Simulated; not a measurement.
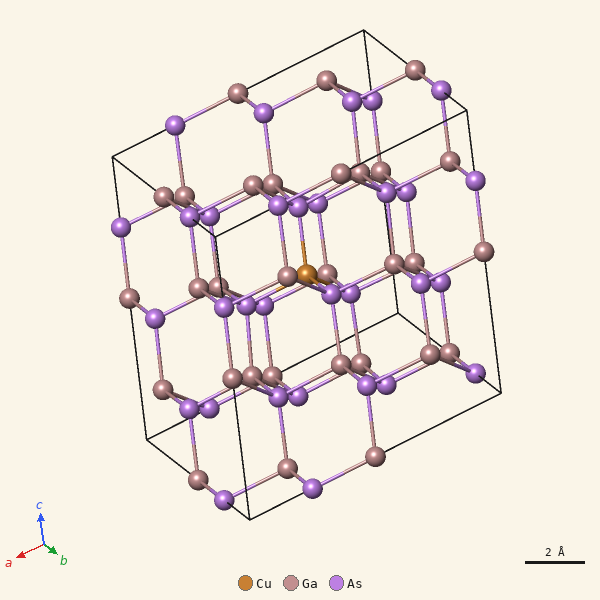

Ball-and-stick representation of a periodic structure, projected from a general direction. The supercell is outlined; an atom on or near a face, edge or corner is repeated at each equivalent position. The host is GaAs, in a cell of 32 sites, and the cell is neutral.

Q: Describe the defect.

A: Copper on a gallium site (a substitutional impurity). It is bonded to four As in a tetrahedral arrangement at about 2.3 Å.

Level of theory and settings: DFT PBEsol, scalar-relativistic, plane waves, PAW, plane waves up to 420 eV, k-grid 3×3×3, Gaussian smearing of 0.02 eV, collinear spins.

Q: Is the defect spin-polarised?

A: Yes, a net moment of 0.9 μB per cell in this solution.

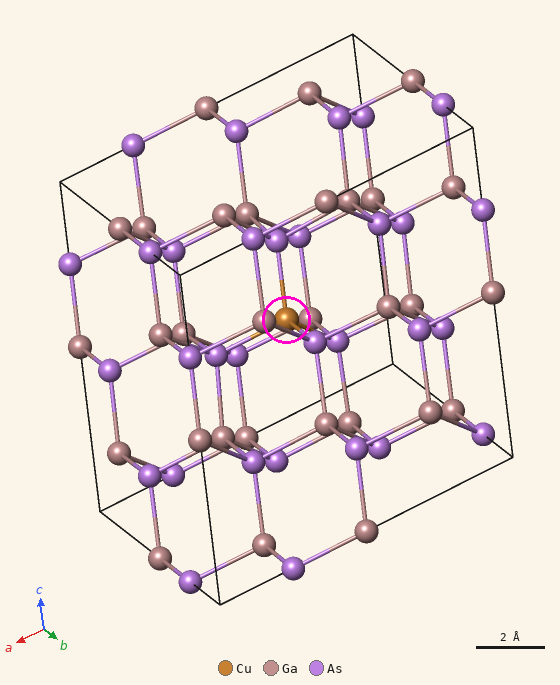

The same cell with a ring at the defect's site.

The atoms were relaxed in the host's cell with DFT PBEsol, scalar-relativistic, plane waves, PAW.

Run time: the PBEsol relaxation behind this (32 atoms in its input) took 4.1 min of wall time on 4 threads of AMD EPYC 9R45 (Zen 5), with a peak memory of 6.2 GiB. The machine was shared, so the time is rough. The program was a development build.
